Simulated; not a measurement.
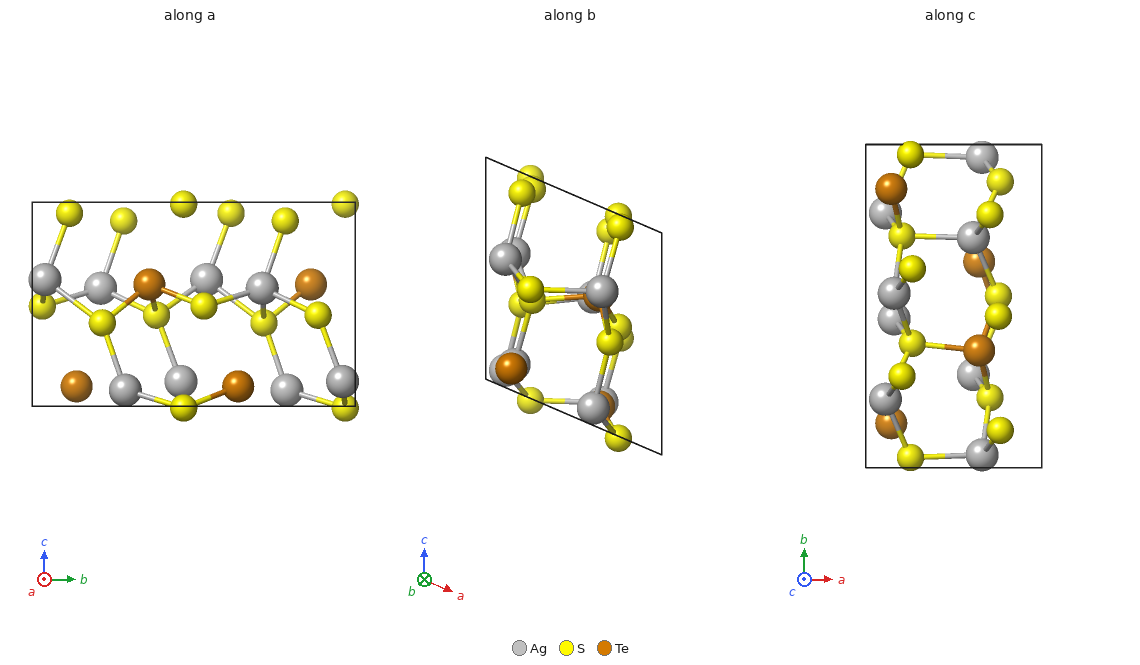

Shown here is a ball-and-stick view of the crystal, taken along the a axis, along the b axis and along the c axis. The lines enclose the conventional unit cell; boundary atoms appear with their images.

Pairs joined by sticks: Ag–S up to 3.22 Å, S–Te up to 2.82 Å (cut-off distances).

Q: What ratio of elements does the structure have?

A: Ag₂TeS₃. The cell holds 8 Ag, 4 Te, 12 S, counting shared atoms by their share.

Q: To which lattice type does it belong?

A: Base-centred monoclinic.

Q: How many neighbours does Ag have, and of what kind?

A: Four S.

Q: Which atoms are bonded to Te?

A: Each Te has three S in a trigonal pyramidal arrangement.

Q: What extended units do the bonds make?

A: The bonds build a three-dimensional framework.

Origin of the cell: a structure as deposited in the Crystallography Open Database, scaled to 104.1 % of the listed volume. The geometry is the end of a relaxation with the program, DFT, PAW plane waves, PBE.

The run behind this (12 atoms in its input) took 1.8 min of wall time on 2 threads (processor not recorded). Command: `dft run input.yaml --threads 2 --pin off --max-ram 2560MiB --backend cpu --events-out ev --progress --plain --runs-dir out`. The program was a development build.
